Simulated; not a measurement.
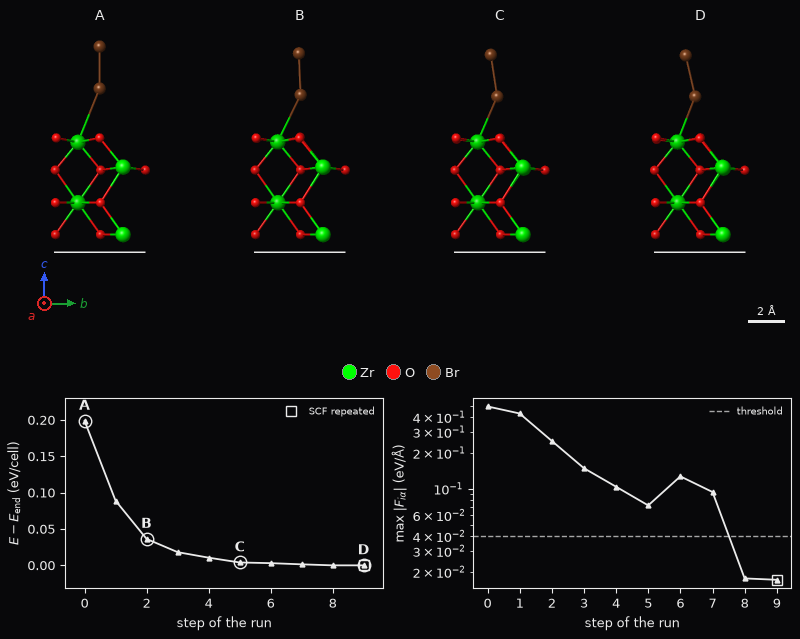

Frames of a constrained relaxation of a slab of composition Zr4BrO8 (cut from the Fm-3m phase), marked on the history of the run. Style: ball-and-stick. Shown: the cell of the calculation, outlined in the plane, without the vacuum (origin shifted), along the a axis.

Case: 1 Br2 a cell, upright, over a top O site. The slab is the (1 1 0) face of ZrO2 with Br2 on it. 12 atoms are held fixed.

Computed with DFT PBE, scalar-relativistic, plane waves, PAW. Settings: plane-wave cutoff 420 eV; k-point mesh 2 × 3 × 1; occupations gaussian; smearing width 0.05 eV; no spin polarisation; dipole correction; atoms relaxed in a fixed cell; force threshold 0.04 eV/Å; at most 100 steps.

**What happens along the run?**

The atom that moves furthest is a Br atom (0.94 Å at 58° to the normal (−c side)). By element the largest moves are Br 0.94 Å, O 0.09 Å, Zr 0.06 Å. The lattice vectors keep their values. Some distances before and after: Br–O 2.800 → 2.363 Å, Br–Zr 3.754 → 3.321 Å, Zr–Zr 3.433 → 3.511 Å, O–Zr 2.393 → 2.337 Å. Bond angles that change, for instance: O–Zr–O 116.3° → 111.7°, O–Zr–O 166.9° → 170.6°, Zr–O–Zr 110.5° → 114.2°. The energy falls by 0.199 eV per cell of the calculation in 8 accepted moves (9 points after the start). Largest force component left free by the constraints: 0.49 eV/Å at the start, 0.017 eV/Å at the end. 1 step only repeated the SCF at the same geometry. The run took 3.1 min on 4 threads of Intel(R) Xeon(R) Platinum 8259CL CPU @ 2.50GHz (Skylake/Cascade Lake) (shared host), peak memory 2.2 GiB. From step 0 to 2: a Br atom moves most (0.39 Å), energy −0.162 eV per cell of the calculation. From step 2 to 5: a Br atom moves most (0.47 Å), energy −32.4 meV per cell of the calculation. From step 5 to 9: a Br atom moves most (0.29 Å), energy −4.0 meV per cell of the calculation.

Limits of the set-up: the periodic images lie only 5.1 Å apart, so the values are limited by the cell's size.
